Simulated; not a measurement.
A series of calculations on CrB

**1. Relaxation**

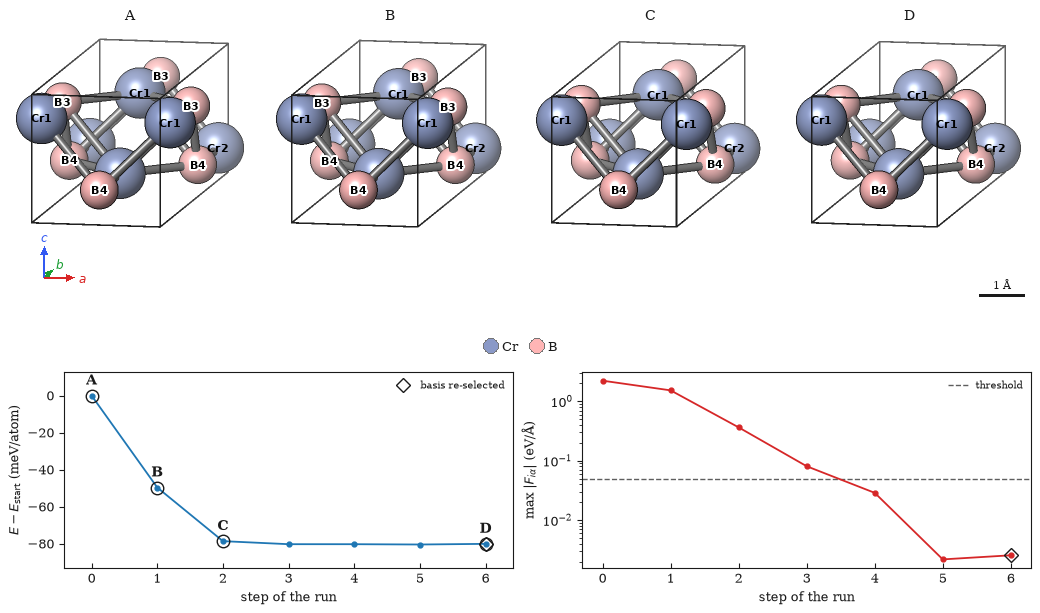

Frames of a relaxation of a crystal of CrB (set up in Cmcm) (coarse preliminary run), marked on the history of the run. The picture is a ball-and-stick view of the conventional cell (2 times the calculation's cell), seen slightly off an axis. Lengths and directions refer to the drawn axes.

Theory: DFT PBEsol, scalar-relativistic, plane waves, PAW. Set-up: plane-wave cutoff 420 eV; k-point mesh 8 × 8 × 6; occupations gaussian; smearing width 0.1 eV; no spin polarisation; cell and atoms relaxed; force threshold 0.05 eV/Å; at most 80 steps.

### What happens along the run?

The largest moves relative to the cell, 0.12 Å, are those of B3 and B4. B3 goes along −b. Cr stays in place. The drawn cell changes as follows: a 2.960 → 2.893 Å (−2.2 %), b 7.810 → 7.774 Å (−0.5 %), c 2.940 → 2.894 Å (−1.6 %); the volume changes by −4.2 %. Among the contacts that change: Cr1–B3 2.374 → 2.249 Å, B3–B4 1.665 → 1.767 Å, Cr1–B4 2.217 → 2.139 Å, Cr1–B3 (another image) 2.129 → 2.185 Å. The space group stays Cmcm (No. 63). Over 5 accepted moves (6 points after the start) the energy falls by 80.1 meV per atom. The largest force component goes from 2.2 to 0.0026 eV/Å. The pressure goes from −7.98 to −0.10 GPa. The SCF was repeated once at an unchanged geometry on a basis and grid sized afresh for the cell, which shifted the energy by 0.3 meV per atom at most. Cost: 21 s on 1 thread of Arm Neoverse V2 (shared host), peak memory 0.35 GiB. Energy changes below include the shifts from bases selected anew. From step 0 to 1: B atoms move most (0.04 Å), volume −3.1 %, energy −49.7 meV per atom. From step 1 to 2: B atoms move most (0.08 Å), volume −1.7 %, energy −29.0 meV per atom. From step 2 to 6: Cr atoms move most (0.02 Å), volume +0.5 %, energy −1.5 meV per atom.

Limits of the set-up: an element that often carries a moment was run without spin polarisation.

**2. Relaxation**

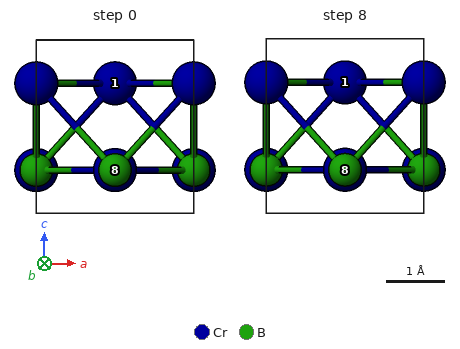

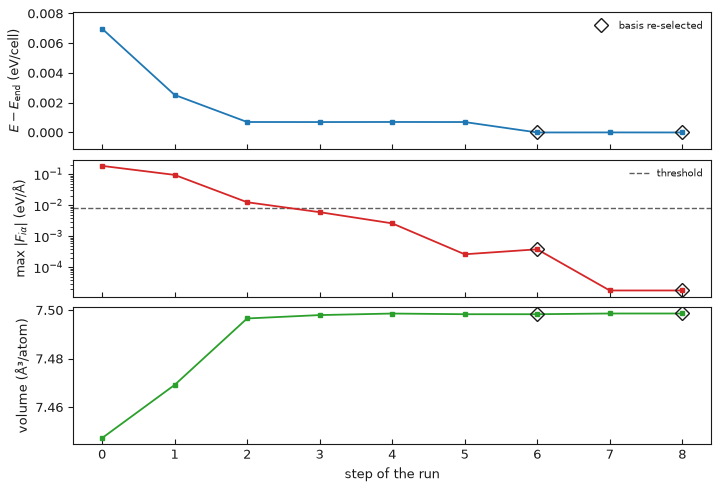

First and last geometry of a relaxation of solid CrB (set up in Cmcm), with the history of the run. Style: ball-and-stick. Shown: the cell of the calculation, along the b axis.

Case: biaxial strain in the a-b plane of -6.0 %; c and atoms relaxed.

Computed with an electronic-structure code, DFT PBEsol, scalar-relativistic, plane waves, PAW. Set-up: plane-wave cutoff 420 eV; k-point mesh 12 × 6 × 12; occupations gaussian; smearing width 0.1 eV; no spin polarisation; cell relaxed at fixed a, b, gamma; force threshold 0.008 eV/Å; at most 40 steps.

What do the curves and the structures tell?

Answer. It converged. The largest moves relative to the cell, 0.004 Å, are those of Cr atoms. By element the largest moves are Cr 0.004 Å, B 0.002 Å. The volume changes by +0.7 %, with a unchanged at 2.720 Å, b unchanged at 7.307 Å, c 2.998 → 3.019 Å (+0.7 %). Among the contacts that change: Cr–Cr 2.617 → 2.629 Å, B–B 1.776 → 1.787 Å, B–Cr 2.110 → 2.118 Å, B–Cr 2.105 → 2.099 Å. The space group stays Cmcm (No. 63). Over 6 accepted moves (8 points after the start) the energy falls by 7.0 meV per cell of the calculation. Largest force component: 0.19 eV/Å at the start, under 0.0001 eV/Å at the end. The pressure goes from 36.17 to 33.17 GPa. At 2 points the geometry stayed and the basis and grid were re-selected for the new cell (energy shift of 0.7 meV per cell of the calculation at most each time).

Limits of the set-up: an element that often carries a moment was run without spin polarisation.

**3. A change**

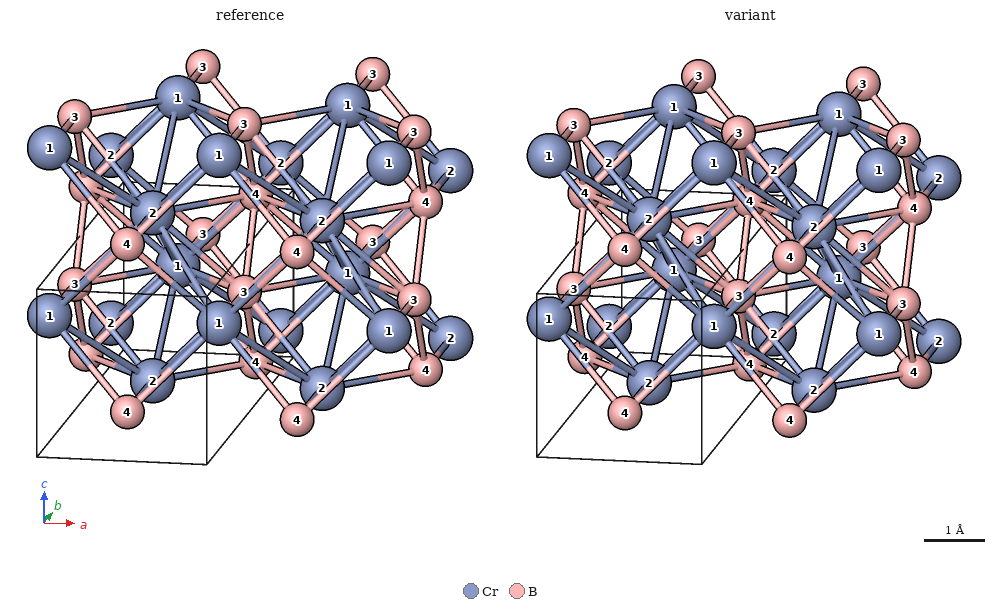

Left: crystalline CrB (set up in Cmcm). Right: the same structure after one change, at the same scale. A ball-and-stick model of the conventional cell (2 times the calculation's cell), repeated 2 × 1 × 2 with one cell outlined, seen slightly off an axis. Lengths and directions refer to the drawn axes.

These are results of an electronic-structure code, DFT r2SCAN, scalar-relativistic, plane waves, PAW, not measurements. Set-up: plane-wave cutoff 500 eV; k-point mesh 16 × 16 × 14; occupations gaussian; smearing width 0.1 eV; no spin polarisation.

The crystal is put under a hydrostatic pressure of 30 GPa. Cell and atoms are relaxed at that pressure.

Question: And its effect?

Answer: Energy change: +55.0 meV per atom. Pressure: 0.0 GPa before, 30.0 GPa after. Cell: a 2.904 → 2.819 Å (−2.9 %), b 7.795 → 7.607 Å (−2.4 %), c 2.901 → 2.827 Å (−2.5 %). Volume −7.7 %. The largest moves relative to the cell, 0.008 Å, are those of Cr1 and Cr2. Cr2 goes along −b. Largest moves by element: Cr 0.008 Å, B 0.004 Å. Among the bonded contacts that change: Cr–Cr 2.623 → 2.544 Å, B–Cr 2.258 → 2.192 Å, B–Cr 2.146 → 2.089 Å, Cr–Cr 2.690 → 2.638 Å. The space group stays Cmcm (No. 63).

Limits of the set-up: an element that often carries a moment was run without spin polarisation.

**4. Series**

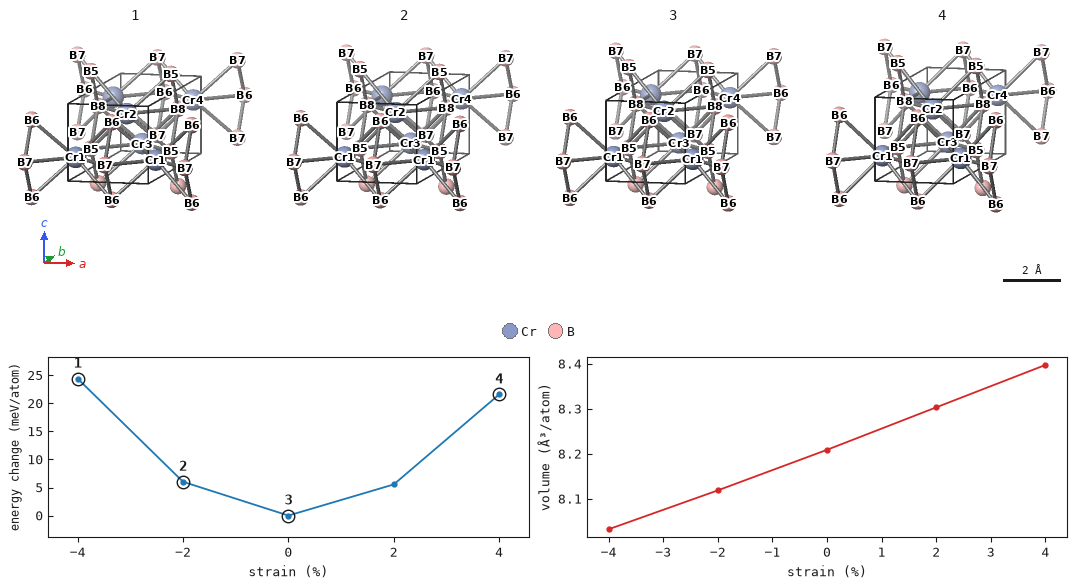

Members of a series of calculations on a crystal of CrB (set up in Cmcm), marked on the first curve. The picture is a ball-and-stick view of the cell of the calculation, seen slightly off an axis.

Method: DFT r2SCAN, scalar-relativistic, plane waves, PAW. Settings: plane-wave cutoff 500 eV; k-point mesh 12 × 6 × 12; occupations gaussian; smearing width 0.1 eV; no spin polarisation.

Q: Describe the series.

A: Uniaxial strain along c; a, b and atoms relaxed. 1 (strain −4.0 %): energy change 24.4 meV/atom, volume 8.03 Å³ per atom. 2 (strain −2.0 %): energy change 6.0 meV/atom, volume 8.12 Å³ per atom. 3 (strain 0.0 %): energy change 0.0 meV/atom, volume 8.21 Å³ per atom. 4 (strain 4.0 %): energy change 21.6 meV/atom, volume 8.40 Å³ per atom. The rest compares 1 with 4. Cell: a 2.937 → 2.875 Å (−2.1 %), b 7.856 → 7.746 Å (−1.4 %), c 2.785 → 3.017 Å (+8.3 %). Volume +4.5 %. Near-neighbour distances before and after: B–B 1.738 → 1.809 Å, B–Cr 2.116 → 2.176 Å, B–Cr 2.216 → 2.171 Å.

Limits of the set-up: an element that often carries a moment was run without spin polarisation.
